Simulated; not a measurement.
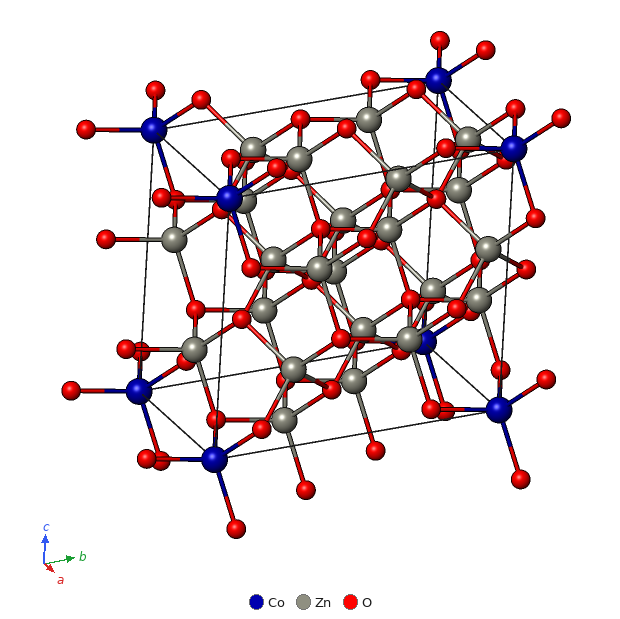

This ball-and-stick model is shown slightly off an axis. The outline marks the simulation cell. Some atoms of the next cells are drawn as well. Cell: a = 7.764 Å, b = 7.764 Å, c = 7.764 Å, α = 78.63°, β = 78.63°, γ = 78.63°.

Give a description of the structure.

Formula: Zn$_{17}$CoO$_{18}$. One cell contains 17 Zn, 1 Co, 18 O, 36 atoms in all. Each Co atom is coordinated by four O in a tetrahedral arrangement at about 2.0 Å. Zn sits among four O in a tetrahedral arrangement at about 2.0 Å. The bonds build a three-dimensional framework.

The initial geometry was a structure listed in the Materials Project, repeated into a supercell with a point defect put in. The atoms were relaxed in a fixed cell with DFT PBE, scalar-relativistic, plane waves, PAW.

Run time: the PBE relaxation behind this (36 atoms in its input) needed 74 s (wall time) on 4 threads of Intel Xeon 6975P-C (Granite Rapids), with a peak memory of 2.2 GiB. The host was shared, and the program was a development build.
